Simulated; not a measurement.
# Na2S: what the electrons do

Space group Fm-3m.

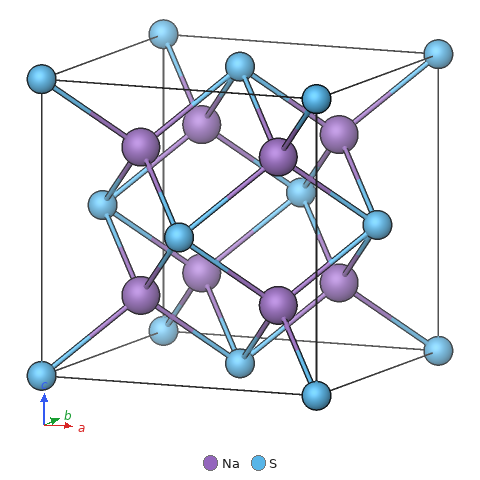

The conventional cell.

```yaml
crystal:
  lattice:
    - [6.54700, 0.00000, 0.00000]
    - [0.00000, 6.54700, 0.00000]
    - [0.00000, 0.00000, 6.54700]
  atoms:
    - { symbol: Na, position: [0.25000, 0.25000, 0.25000] }
    - { symbol: Na, position: [0.75000, 0.75000, 0.25000] }
    - { symbol: Na, position: [0.75000, 0.25000, 0.75000] }
    - { symbol: Na, position: [0.25000, 0.75000, 0.75000] }
    - { symbol: Na, position: [0.75000, 0.25000, 0.25000] }
    - { symbol: Na, position: [0.25000, 0.75000, 0.25000] }
    - { symbol: Na, position: [0.25000, 0.25000, 0.75000] }
    - { symbol: Na, position: [0.75000, 0.75000, 0.75000] }
    - { symbol: S, position: [0.00000, 0.00000, 0.00000] }
    - { symbol: S, position: [0.50000, 0.50000, 0.00000] }
    - { symbol: S, position: [0.50000, 0.00000, 0.50000] }
    - { symbol: S, position: [0.00000, 0.50000, 0.50000] }
```

The calculation used DFT PBE, scalar-relativistic, plane waves, PAW.

Core electrons are frozen (PAW), so the maps are meaningful between the atoms, not at the nuclei.

## 1. Bonding charge

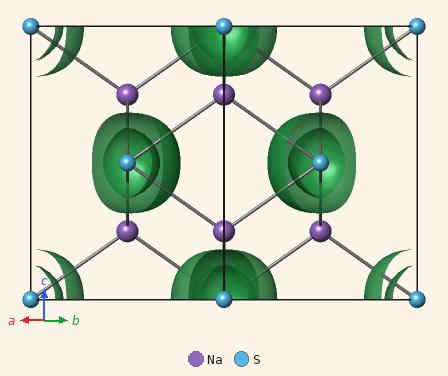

Bonding charge density, ρ(crystal) − Σ ρ(neutral atoms): green surfaces at +0.04, none at −0.04 e/Å³, in the conventional cell seen along [110] (the regions close to the nuclei are left out). Cores are masked to 1.0 Å (Na) and 0.7 Å (S).

Read the map: where is density gained and where lost?

Answer. Na–S (2.83 Å): Δρ is +0.03 e/Å³ at the midpoint.
Na–Na (3.27 Å): Δρ is −0.014 e/Å³ at the midpoint.
Over the whole cell, outside the masked cores, the largest gain, 0.06 e/Å³, lies 1.0 Å from a sulfur nucleus, and the largest loss, 0.02 e/Å³, lies 1.1 Å from a sodium nucleus.
The rearranged charge, half the integral of |Δρ|, is about 0.20 e an atom.
Bader charges: Na +0.81 and S −1.62 e.

## 2. Change of volume

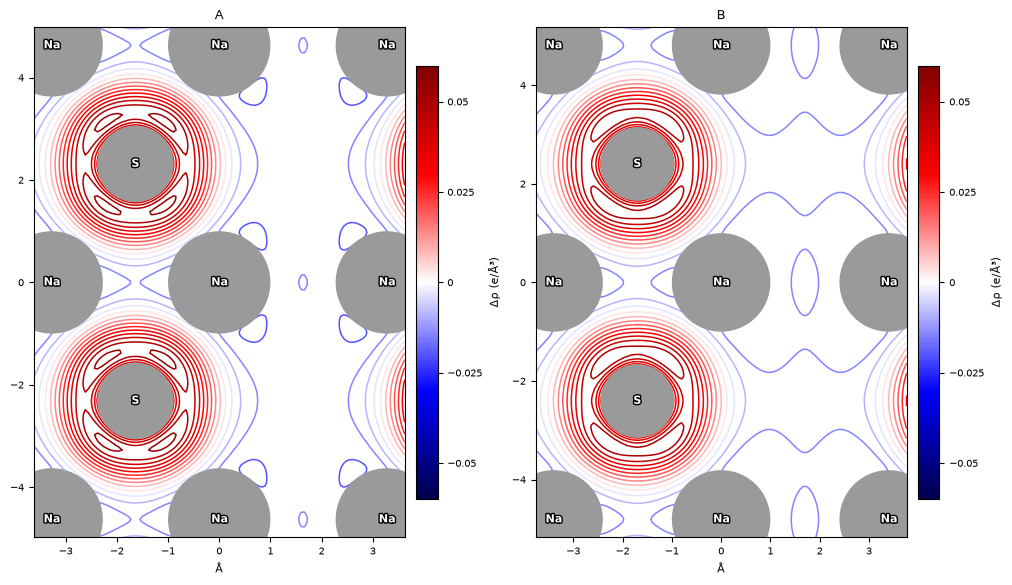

Na2S: deformation density on the (110) plane of the conventional cell at two volumes, with the same fractional coordinates and one colour scale. Grey discs cover the cores.

How do the two volumes compare, and how does the bonding charge respond?

Answer. B is the larger cell: B has 112 % of the volume of A. From A to B, Na–S goes from 2.83 to 2.94 Å, and Δρ at its midpoint from +0.030 to +0.027 e/Å³. The pressure is 0.3 GPa in A and −2.3 GPa in B. Bader charges in A: Na +0.81 and S −1.62 e; in B: Na +0.82 and S −1.64 e. The rearranged charge is 0.20 e an atom in A and 0.21 e in B.

## 3. Moving an atom

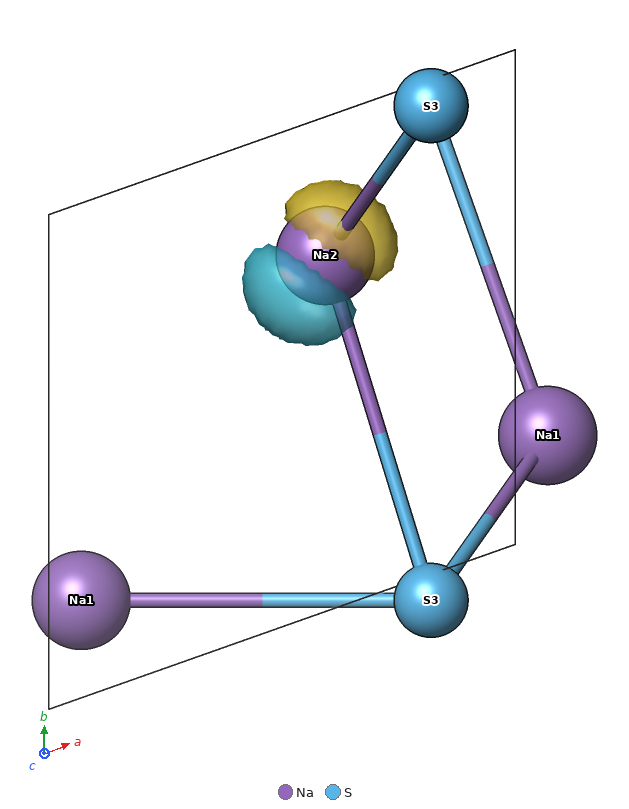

Na2S: one atom of the 3-atom cell (and its periodic copies) was moved a little. Density after less density before, yellow at +1.5 and cyan at −1.5 e/Å³, seen along the c axis; cell a = 4.63 Å, b = 4.63 Å, c = 4.63 Å, α = 60.00°, β = 60.00°, γ = 60.00°. The lobes lie largely inside the PAW sphere, where the density is a smoothed one.

Which atom moved, and which way?

Answer. Na2 moved towards the yellow lobe, up and to the right in the picture. In the run the shift was 0.15 Å along [1 1 −1] in the axes of the cell drawn.

How much does the computed force on the atom change?

Answer. The force on it changes by 0.33 eV/Å along the move, against it: a stiffness of about 2.2 eV/Å² for this sublattice shift.

## 4. Holes and electrons

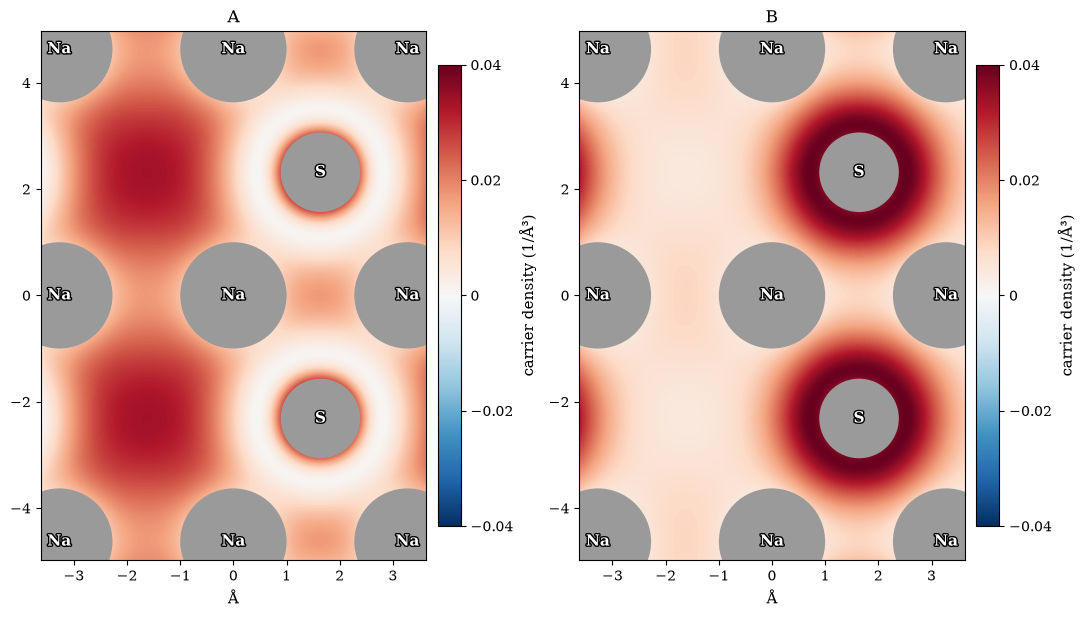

Na2S, doped once with holes and once with electrons (0.25 e in the calculation's cell of 3 atoms, uniform background, atoms fixed). Each panel shows the carrier's density (positive where it sits) on the (101) plane of the conventional cell; grey discs cover the cores. Cores are masked to 1.0 Å (Na) and 0.7 Å (S). This is very heavy doping.

Tell the hole from the electron.

Answer. A is the electron: outside the cores it is densest 2.8 Å from a sodium nucleus; it divides as S about 75 % and Na about 25 %. B is the hole: outside the cores it is densest 0.9 Å from a sulfur nucleus; it divides as S about 85 % and Na about 15 %. Shares are sums over atomic cells sized by the Bader volumes, which fill 30 % (Na) and 70 % (S) of the cell, so only an excess over these marks a preference; they are shares of the net change, screening included, and the band-edge orbitals themselves can be more concentrated.

## 5. Putting it together

Charge passes from Na (Pauling electronegativity 0.93) to S (2.58), the direction that the scale predicts; the Bader charges fall short of whole formal charges, as they usually do. The two pressures give a mean stiffness −ΔP/Δln V of about 23 GPa over this range, with the atoms held at their fractional positions.

Run times: 18 s (base cell), 17 s (scaled cell), 27 s (moved atom), 18 s (electron) and 18 s (hole), on 1 thread of Arm Neoverse V1, with other jobs on the host.
